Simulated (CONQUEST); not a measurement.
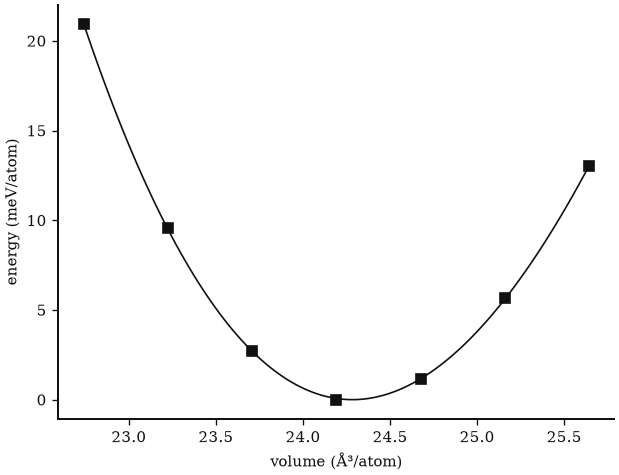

Plotted: energy against volume for SnS, space group Pnma (No. 62).

Starting cell:
```
CELL_PARAMETERS angstrom
3.98700 0.00000 0.00000
0.00000 4.33400 0.00000
0.00000 0.00000 11.20000
ATOMIC_POSITIONS crystal
Sn 0.75000 0.88020 0.88060
Sn 0.25000 0.38020 0.61940
Sn 0.75000 0.61980 0.38060
Sn 0.25000 0.11980 0.11940
S 0.75000 0.52070 0.14920
S 0.25000 0.02070 0.35080
S 0.75000 0.97930 0.64920
S 0.25000 0.47930 0.85080
```

Calculation (CONQUEST 1.3): DFT in numerical atomic orbitals with pseudopotentials, no spin polarisation; energies at scaled volumes of the given cell, shape and fractions fixed, counted from the fit's minimum, third-order Birch-Murnaghan fit. Level: PBEsol.

```
         setting                             value
          k mesh                             7×6×3
     occupations                       Fermi–Dirac
  smearing width                           0.05 eV
      potentials              PseudoDojo NC PBEsol
program settings  basis DZP, grid points 40,48,108
```

This calculation gives: equilibrium volume 24.28 Å³/atom and bulk modulus 60.7 GPa.

Now S is replaced by Se on all its sites, which gives SnSe in the same structure. The second calculation uses k mesh 6×6×3. Predict the effect.

The equilibrium volume rises from 24.28 to 26.92 Å³/atom (+11 %) and the bulk modulus falls from 60.7 to 54.8 GPa (−10 %).

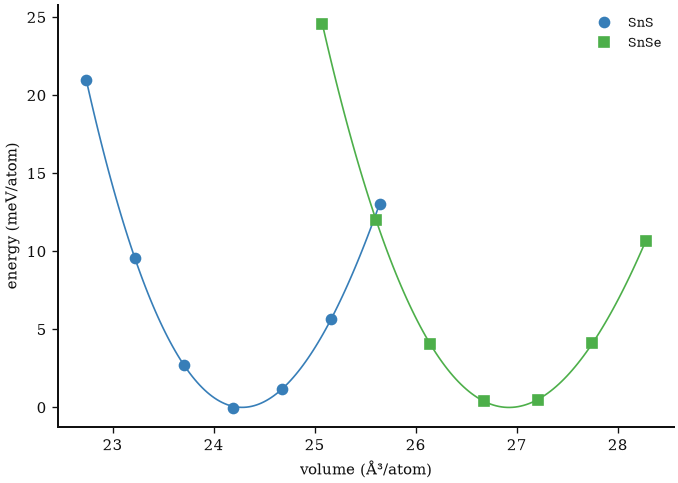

The two results together.

For both, limits of the calculation: the atomic fractions, and in a volume scan the shape, are frozen while scaling, which makes layered, chain and framework solids too stiff.

V0 and the bulk modulus come from third-order Birch–Murnaghan fits.

Of two timed runs behind this (PBEsol equation of state), the shorter needed 8.5 min of wall time and the longer 10 min, on one thread of Intel Xeon 6975P-C (Granite Rapids) or Intel Xeon Platinum 8375C (Ice Lake). The hosts were shared with other jobs, which can slow a run.
